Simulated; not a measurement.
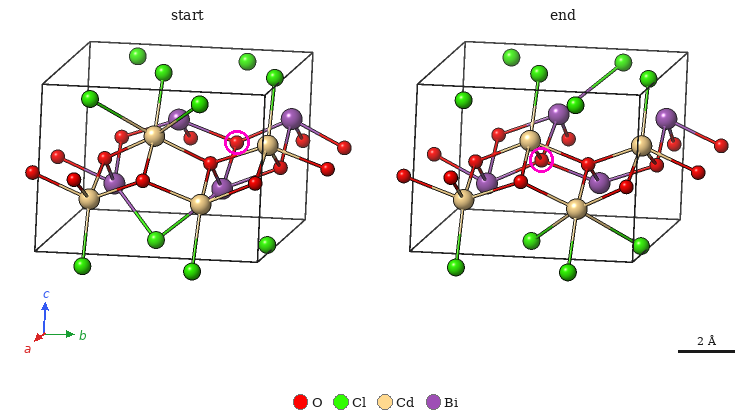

The two relaxed end points of a path for a defect cell of composition Cd$_{4}$Bi$_{4}$Cl$_{4}$O$_{7}$ with an O vacancy (19 atoms in the cell). A ball-and-stick model of the simulation cell (origin moved), seen slightly off an axis. The moving atom is ringed, with any periodic copies. Bonds to atoms that aren't drawn are left out.

These are results of an electronic-structure code, DFT, PAW plane waves, PBE, not measurements.

Input
```yaml
crystal:
  lattice:
    - [7.60760801, 0.0, 0.0]
    - [0.0, 8.30101344, 0.0]
    - [-1.21422148, 0.0, 5.95263895]
  atoms:
    - { symbol: O, position: [0.86793231, 0.12323123, 0.50935578] }
    - { symbol: O, position: [0.13408029, 0.37583955, 0.49041169] }
    - { symbol: O, position: [0.39576017, 0.12429223, 0.55793897] }
    - { symbol: O, position: [0.59552188, 0.37683689, 0.44245514] }
    - { symbol: Cl, position: [0.81794825, 0.37653789, 0.04022276] }
    - { symbol: Cl, position: [0.17705262, 0.12576753, 0.95912441] }
    - { symbol: Cd, position: [0.91522696, 0.37905078, 0.66082758] }
    - { symbol: Cd, position: [0.09399986, 0.12695181, 0.33793166] }
    - { symbol: Bi, position: [0.59751959, 0.12696351, 0.31028577] }
    - { symbol: Bi, position: [0.40856336, 0.37506073, 0.69133332] }
    - { symbol: O, position: [0.86037433, 0.62365308, 0.51077545] }
    - { symbol: O, position: [0.13472889, 0.87210343, 0.49109053] }
    - { symbol: O, position: [0.39984912, 0.62200077, 0.54791492] }
    - { symbol: Cl, position: [0.81490612, 0.8744755, 0.03507207] }
    - { symbol: Cl, position: [0.18348511, 0.61909251, 0.96382396] }
    - { symbol: Cd, position: [0.9102034, 0.87538866, 0.66140356] }
    - { symbol: Cd, position: [0.09110382, 0.62673068, 0.33818283] }
    - { symbol: Bi, position: [0.59529844, 0.62994749, 0.31245978] }
    - { symbol: Bi, position: [0.40616678, 0.87936439, 0.69127563] }
kpoints:
  mp_grid: { grid: [2, 2, 3] }
magnetization:
  spin_polarized: false
scf:
  occupations: { method: fermi_dirac, width: 0.1 }
hamiltonian:
  pseudopotentials: { kind: paw }
  xc: pbe
basis:
  ecutwfc: 420
neb:
  images: 3
  relax_end_points: true
  climbing: true
  f_tol: 0.1
  max_iterations: 40
  order_check: false
  final_atoms:
    - { symbol: O, position: [0.86793231, 0.12323123, 0.50935578] }
    - { symbol: O, position: [0.13408029, 0.37583955, 0.49041169] }
    - { symbol: O, position: [0.6030884, -0.12588637, 0.44504175] }
    - { symbol: O, position: [0.59552188, 0.37683689, 0.44245514] }
    - { symbol: Cl, position: [0.81794825, 0.37653789, 0.04022276] }
    - { symbol: Cl, position: [0.17705262, 0.12576753, 0.95912441] }
    - { symbol: Cd, position: [0.91522696, 0.37905078, 0.66082758] }
    - { symbol: Cd, position: [0.09399986, 0.12695181, 0.33793166] }
    - { symbol: Bi, position: [0.59751959, 0.12696351, 0.31028577] }
    - { symbol: Bi, position: [0.40856336, 0.37506073, 0.69133332] }
    - { symbol: O, position: [0.86037433, 0.62365308, 0.51077545] }
    - { symbol: O, position: [0.13472889, 0.87210343, 0.49109053] }
    - { symbol: O, position: [0.39984912, 0.62200077, 0.54791492] }
    - { symbol: Cl, position: [0.81490612, 0.8744755, 0.03507207] }
    - { symbol: Cl, position: [0.18348511, 0.61909251, 0.96382396] }
    - { symbol: Cd, position: [0.9102034, 0.87538866, 0.66140356] }
    - { symbol: Cd, position: [0.09110382, 0.62673068, 0.33818283] }
    - { symbol: Bi, position: [0.59529844, 0.62994749, 0.31245978] }
    - { symbol: Bi, position: [0.40616678, 0.87936439, 0.69127563] }
```

Run as
```bash
dft run input.yaml --threads 4 --pin off --max-ram 8192MiB --backend cpu --events-out ev --progress --plain --runs-dir out
```

What barrier does the band find between them, and by what path?

Answer. The two ends have nearly the same energy, and the highest point, image 2, lies 1.21 eV above the start. It is a vacancy jump: a nearby atom moves into the empty site and leaves its own site empty. An O atom travels furthest, 2.80 Å from end to end, along [2 −3 −1], on a path that bends up to 0.16 Å away from the straight line. At the highest image its nearest neighbour (Bi) is 2.10 Å away, against 2.20 Å at the start, and the surrounding atoms stand up to 0.46 Å off the mean of their end positions. The band converged in 9 iterations. The largest component of the band force went from 14 to 0.075 eV/Å. The climbing image converged on the top of the path. Its curvatures weren't checked. The force threshold of 0.1 eV/Å is loose, so the barrier is approximate.

Energies of the converged images:

```json
{"image": "0", "path (Å)": "0.00", "E (eV)": "0.000"}
{"image": "1", "path (Å)": "1.01", "E (eV)": "0.527"}
{"image": "2", "path (Å)": "2.01", "E (eV)": "1.208"}
{"image": "3", "path (Å)": "3.03", "E (eV)": "0.519"}
{"image": "4", "path (Å)": "4.04", "E (eV)": "-0.001"}
```

The geometry at the top of the path:

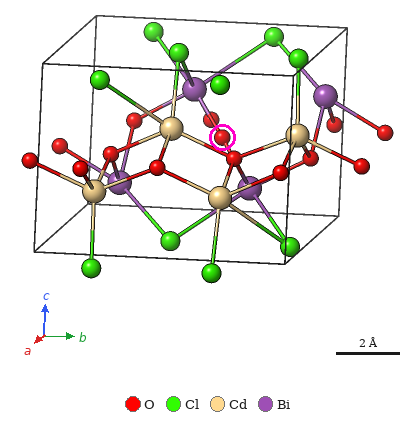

Limits of the set-up: the k-point mesh may be coarse for a cell with partly filled bands; the periodic images lie only 6.1 Å apart, so the values are limited by the cell's size.

The run took 7.7 min on 4 threads of Arm Neoverse V2, with other jobs on the host, peak memory 2.2 GiB.
